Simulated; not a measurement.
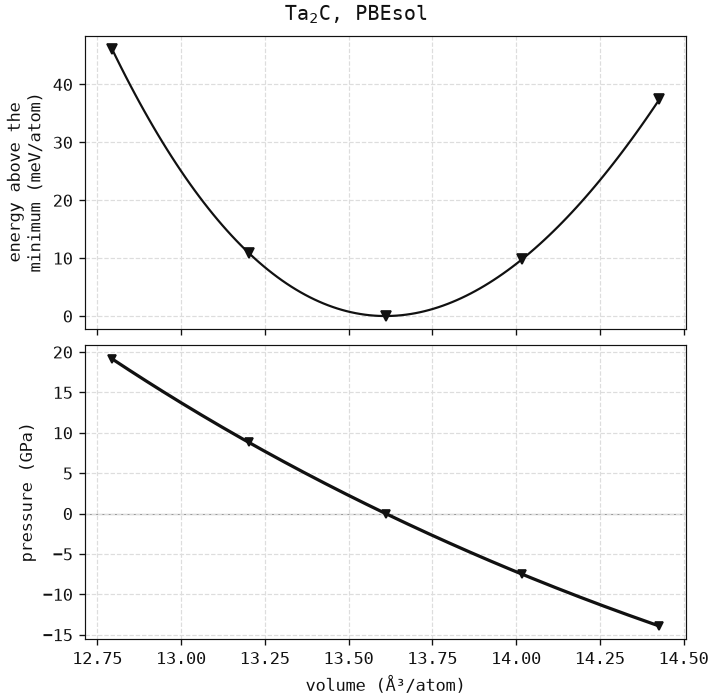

The figure shows the energy above the minimum and pressure against volume for Ta₂C, space group P-3m1 (No. 164).

Structure:
```yaml
crystal:
  lattice:
    - [3.09530, 0.00000, 0.00000]
    - [-1.54765, 2.68061, 0.00000]
    - [0.00000, 0.00000, 4.92108]
  atoms:
    - { symbol: Ta, position: [0.33333, 0.66667, 0.25288] }
    - { symbol: Ta, position: [0.66667, 0.33333, 0.74712] }
    - { symbol: C, position: [0.00000, 0.00000, 0.00000] }
```

How it was computed, with an electronic-structure code: third-order Birch-Murnaghan fit to density functional energies at scaled volumes of the given relaxed cell, shape and atoms relaxed at each volume (as far as symmetry leaves them free); energies count from the fitted minimum; plane waves with PAW datasets, Γ-centred k mesh. Level: PBEsol, no spin polarisation.

```json
{"setting": "wave cutoff", "value": "420 eV"}
{"setting": "k mesh", "value": "18×18×8"}
{"setting": "occupations", "value": "Gaussian"}
{"setting": "smearing width", "value": "0.1 eV"}
```

Give the values behind the plot as a table.

```csv
volume (Å³/atom),energy above the minimum (meV/atom),pressure (GPa)
12.794,46.1,19.15
13.202,10.9,8.81
13.611,0.0,-0.01
14.019,9.8,-7.53
14.427,37.4,-13.92
```

Wall time of the runs with 3 atoms in the input, where recorded: PBEsol cell relaxation, 45 s; PBEsol fixed-volume relaxation (4 runs), 50 to 60 s each. They ran on one thread of Intel Xeon Platinum 8488C (Sapphire Rapids). The times give a sense of scale, and aren't a controlled comparison. The hosts were shared, so the times are rough. The program was a development build.
